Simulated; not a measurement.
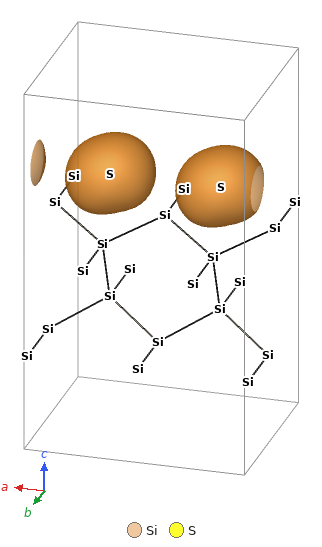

*Si₈S (slab). Isosurfaces of the spin density (up minus down) at +0.015 (orange) and −0.015 e/Å³ (purple), seen at an oblique angle. Sticks mark near contacts.*

A point of a scan over the structure, not its minimum; not relaxed (largest force 1.7 eV/Å); PAW files of the earlier set (soft_1); spin-polarised.

Theory: DFT PBE+D3(BJ), scalar-relativistic, plane waves, PAW.

**Where is the spin, and how is it ordered?**

The largest spin moments sit on S: +0.8 μB in one cell of 9 atoms: a single local moment. The cell of the calculation (9 atoms) carries 0.9 μB of net spin moment.

Run time: the PBE+D3(BJ) single point behind this (9 atoms in its input) took 97 s of wall time on one thread of Arm Neoverse V2, with a peak memory of 0.75 GiB. The host was shared with other jobs. The program was a development build.
